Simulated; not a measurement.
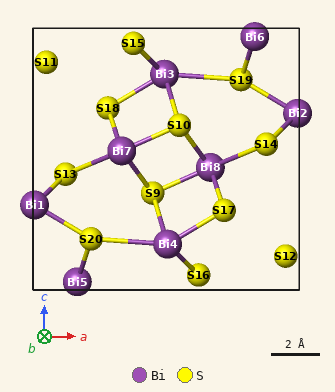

This is the input geometry for a relaxation of a crystal of Bi2S3 (built on the database structure type). A ball-and-stick model of the cell of the calculation, seen along the b axis.

These are results of DFT, r2SCAN+rVV10, plane waves, PAW, not measurements.

The input:
```yaml
crystal:
  lattice:
    - [11.1468711531, 0.0, 0.0]
    - [0.0, 3.9784905122, 0.0]
    - [0.0, 0.0, 10.9608430967]
  atoms:
    - { symbol: Bi, position: [0.0057648289, 0.25, 0.3248168049] }
    - { symbol: Bi, position: [0.9942351711, 0.75, 0.6751831951] }
    - { symbol: Bi, position: [0.4942351711, 0.75, 0.8248168049] }
    - { symbol: Bi, position: [0.5057648289, 0.25, 0.1751831951] }
    - { symbol: Bi, position: [0.1666155651, 0.75, 0.0314734656] }
    - { symbol: Bi, position: [0.8333844349, 0.25, 0.9685265344] }
    - { symbol: Bi, position: [0.3333844349, 0.25, 0.5314734656] }
    - { symbol: Bi, position: [0.6666155651, 0.75, 0.4685265344] }
    - { symbol: S, position: [0.4497508723, 0.75, 0.3704476074] }
    - { symbol: S, position: [0.5502491277, 0.25, 0.6295523926] }
    - { symbol: S, position: [0.0502491277, 0.25, 0.8704476074] }
    - { symbol: S, position: [0.9497508723, 0.75, 0.1295523926] }
    - { symbol: S, position: [0.1226246679, 0.75, 0.4426540049] }
    - { symbol: S, position: [0.8773753321, 0.25, 0.5573459951] }
    - { symbol: S, position: [0.3773753321, 0.25, 0.9426540049] }
    - { symbol: S, position: [0.6226246679, 0.75, 0.0573459951] }
    - { symbol: S, position: [0.7183531153, 0.25, 0.3043638501] }
    - { symbol: S, position: [0.2816468847, 0.75, 0.6956361499] }
    - { symbol: S, position: [0.7816468847, 0.75, 0.8043638501] }
    - { symbol: S, position: [0.2183531153, 0.25, 0.1956361499] }
kpoints:
  mp_grid: { grid: [2, 6, 2] }
hamiltonian:
  xc: r2scan
  dispersion: rvv10
scf:
  occupations: { method: fermi_dirac, width: 0.02 }
relax:
  f_tol: 0.005
  cell: {}
```

Q: Where does the relaxation end?

A: The largest moves relative to the cell, 0.086 Å, are those of Bi1, Bi2, Bi3 and Bi4. Bi4 goes along +a. By element the largest moves are Bi 0.086 Å, S 0.054 Å. The volume changes by +3.2 %, with a 11.147 → 11.355 Å (+1.9 %), b 3.978 → 3.986 Å (+0.2 %), c 10.961 → 11.078 Å (+1.1 %). Some distances before and after: Bi1–S17 3.212 → 3.403 Å, Bi5–S15 3.229 → 3.327 Å, Bi1–S14 2.923 → 2.990 Å, Bi1–S12 2.988 → 3.039 Å. Among the angles between lasting bonds that change: S14–Bi1–S20 150.2° → 153.5°, S13–Bi1–S20 80.3° → 82.8°. The space group stays Pnma (No. 62). Over 4 accepted moves (7 points after the start) the energy falls by 4.2 meV per atom. Largest force component: 0.15 eV/Å at the start, 0.0023 eV/Å at the end. The pressure goes from 0.44 to 0.00 GPa. The line search rejected the trial steps at points 1, 3 of the run, counted from 0. At 1 point the geometry stayed and the basis and grid were re-selected for the new cell (energy shift of 0.1 meV per atom at most each time).

After the run, drawn alike:

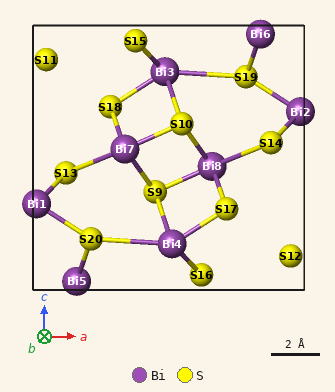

The r2SCAN+rVV10 relaxation behind this (20 atoms in its input) took 41 s of wall time on one NVIDIA H100 GPU, with 2 threads of AMD EPYC 7R13 (Zen 3). The host was shared with other jobs. The program was a development build.
